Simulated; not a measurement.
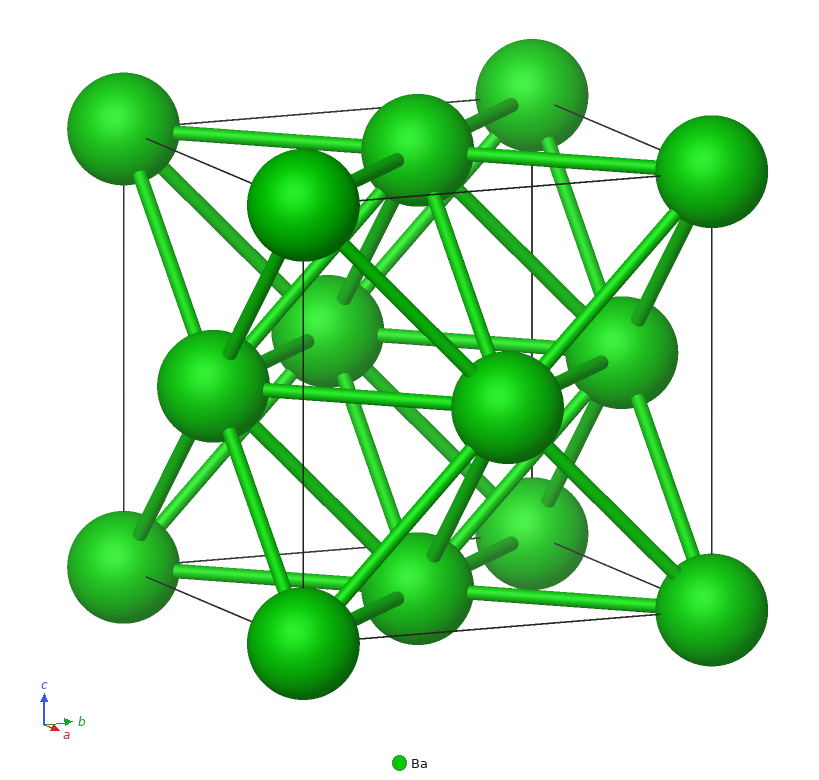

This ball-and-stick model is shown slightly off an axis. Lines trace the edges of the conventional unit cell.

The lattice constants are a = 6.163 Å, b = 6.163 Å, c = 6.163 Å, α = 90.00°, β = 90.00°, γ = 90.00°.

Sticks mark Ba–Ba up to 4.88 Å (cut-off distances).

Q: Determine the atoms per cell.

A: 4 (barium), counting shared atoms by their share.

Q: Which Bravais lattice does it have?

A: Face-centred cubic.

Q: Name the space group.

A: Fm-3m (No. 225), with Ba on 4a.

Q: Structure type?

A: Face-centred cubic (Cu type).

Q: What extended units do the bonds make?

A: The bonds build a three-dimensional framework.

The structure was taken from a structure listed in the Materials Project. Atoms and cell were optimised with DFT PBEsol, scalar-relativistic, plane waves, PAW.

The PBEsol cell relaxation behind this needed 3.4 s (wall time) on 2 threads (processor not recorded). The program was a development build.
